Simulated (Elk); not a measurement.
Structure data:

```
Lu Au
1.0
     3.49550    0.00000    0.00000
     0.00000    3.49550    0.00000
     0.00000    0.00000    3.49550
Lu Au
1 1
Direct
  0.50000 0.50000 0.50000
  0.00000 0.00000 0.00000
```

> Summarise the structure in words.

This is LuAu. Its lattice is primitive cubic, its space group Pm-3m (No. 221). Type of structure: caesium chloride (CsCl, B2) type. Cell content 1 Lu, 1 Au; Z = 1. Lu is coordinated by eight Au in a cubic arrangement at 3.03 Å. The neighbours of Au are eight Lu in a cubic arrangement at 3.03 Å. The bonds build a three-dimensional framework.

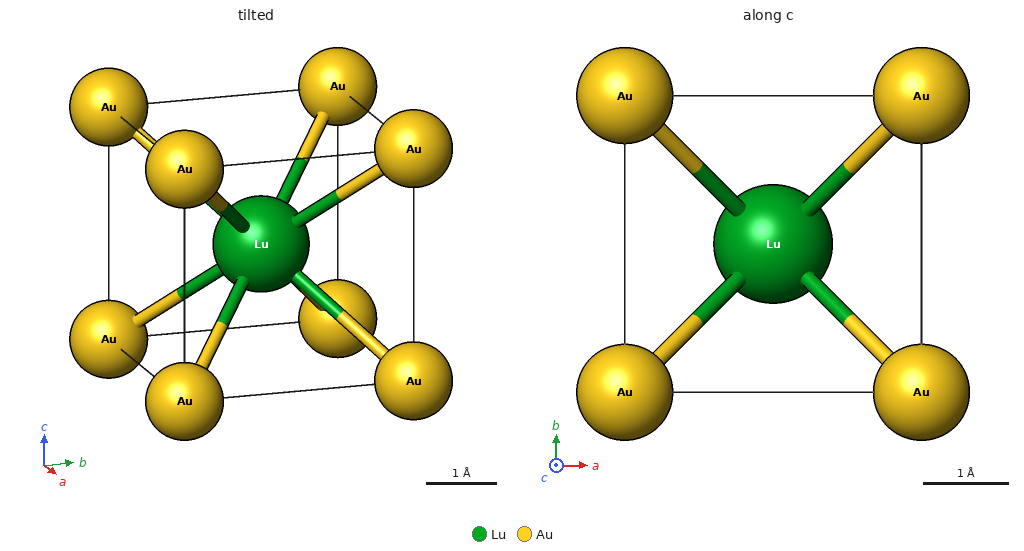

Drawn in the ball-and-stick manner and seen slightly off an axis and along the c axis. The parallelepiped is the conventional unit cell.

Origin of the cell: a structure as deposited in the Crystallography Open Database. Earlier steps of the study may have refined or changed the cell and positions. A calculation with Elk used it as input.

Run time: the Elk run behind this (2 atoms in its input) took 31 s of wall time on one thread (processor not recorded).
